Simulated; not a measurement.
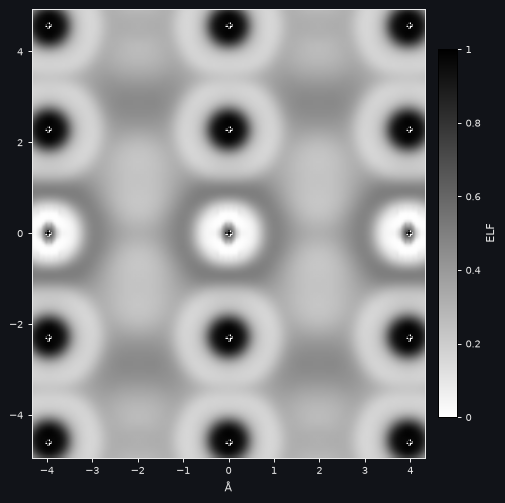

The electron localisation function on a plane through atoms (crosses mark nuclei in the plane).

Method: DFT PBE, scalar-relativistic, plane waves, PAW.

Candidates:
A. MgO, a = 3.34 Å, b = 3.34 Å, c = 11.37 Å, α = 90.00°, β = 90.00°, γ = 120.00°. Space group P6₃mc; a cell that goes back to a database of computed crystals (as listed there, or changed since), not necessarily the ambient phase; computed pressure about −10 GPa in this cell; PAW files of the earlier set (soft_1).
B. AlNi$_{3}$, a = 3.98 Å, b = 3.98 Å, c = 9.18 Å, α = 90.00°, β = 90.00°, γ = 120.00°. Space group R-3m; a cell that goes back to a database of computed crystals (as listed there, or changed since), not necessarily the ambient phase; computed pressure about 19 GPa in this cell; computed without spin polarisation; PAW files of the earlier set (soft_1).

### Which system is this?

Candidate B: AlNi$_{3}$ on the (010) plane of the conventional cell, which holds Al and Ni. Al–Ni (2.29 Å): the ELF is about 0.40 at the midpoint. Ni–Ni (2.29 Å): the ELF is about 0.20 at the midpoint (no shared electron pair shows on this line).

Cost: of two timed runs behind this (PBE single point; inputs of 4 to 8 atoms), the shorter took 19 s of wall time and the longer 22 s, on 2 to 4 threads of Arm Neoverse N1. Launch command of the longer: `dft run input.yaml --threads 2 --pin off --max-ram 4096MiB --backend cpu --events-out ev --progress --plain --runs-dir out`. The hosts were shared, and the program was a development build.
